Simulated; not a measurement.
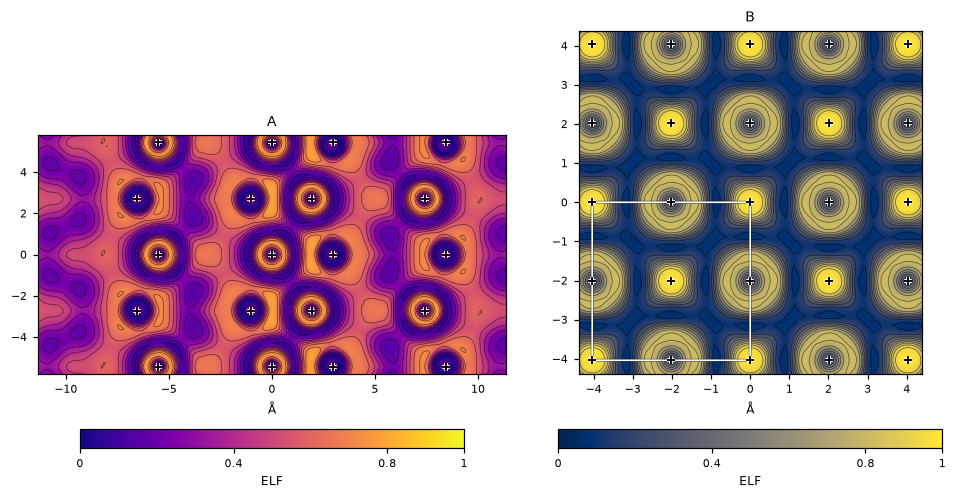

The ELF of 2 systems, each on a plane through atoms (crosses mark nuclei in the plane).

Level of theory: DFT PBEsol, scalar-relativistic, plane waves, PAW.

System 1: ScAl, the (101) plane of the conventional cell. Space group Cmcm; a cell that goes back to a database of computed crystals (as listed there, or changed since), not necessarily the ambient phase; not relaxed (largest force 0.6 eV/Å).

```
Sc Al
1.0
     3.29071    0.00000    0.00000
     0.00000   22.03454    0.00000
     0.00000    0.00000    4.33681
Sc Al
8 8
Direct
  0.50000 0.20637 0.75000
  0.00000 0.70637 0.75000
  0.50000 0.95637 0.75000
  0.00000 0.45637 0.75000
  0.50000 0.04363 0.25000
  0.00000 0.54363 0.25000
  0.50000 0.79363 0.25000
  0.00000 0.29363 0.25000
  0.50000 0.34020 0.75000
  0.00000 0.84020 0.75000
  0.50000 0.59020 0.75000
  0.00000 0.09020 0.75000
  0.50000 0.40980 0.25000
  0.00000 0.90980 0.25000
  0.50000 0.65980 0.25000
  0.00000 0.15980 0.25000
```

System 2: CoO, the (100) plane of the conventional cell. Space group Fm-3m; a cell that goes back to a database of computed crystals (as listed there, or changed since), not necessarily the ambient phase; computed without spin polarisation.

```xyz
8
Lattice="2.8545 1.6480 -2.3303 0.0000 3.2960 2.3303 2.8545 -1.6480 2.3303" Properties=species:S:1:pos:R:3 pbc="T T T"
Co    0.0000    0.0000    0.0000
Co    2.8545    0.0000    0.0000
Co    1.4272    2.4720    0.0000
Co    1.4272    0.8240    2.3303
O     1.4272    0.8240   -1.1652
O     1.4272   -0.8240    1.1652
O     0.0000    1.6480    1.1652
O     2.8545    1.6480    1.1652
```

**Match each panel to its system.**

Panel A is system 1, ScAl: the plane holds Sc and Al. Sc–Al (2.91 Å): the ELF peaks at about 0.65 in the valence shell of Al, 1.1 Å from its nucleus, and is about 0.35 at the midpoint. Panel B is system 2, CoO: the plane holds Co and O. Co–O (2.02 Å): the ELF peaks at about 0.80 in the valence shell of O, 0.6 Å from its nucleus, and is about 0.15 at the midpoint; no shared electron pair shows on this line.

Wall time of the runs: PBEsol single point (8 atoms), 23 s on 2 threads; PBEsol cell relaxation (2 atoms), 55 s on one thread. They ran on Intel Xeon 6975P-C (Granite Rapids). Launch command of the longer: `dft run input.yaml --threads 1 --pin off --max-ram 2560MiB --backend cpu --events-out ev --progress --plain --runs-dir out`. The times give a sense of scale, and aren't a controlled comparison. The hosts were shared, and the program was a development build.
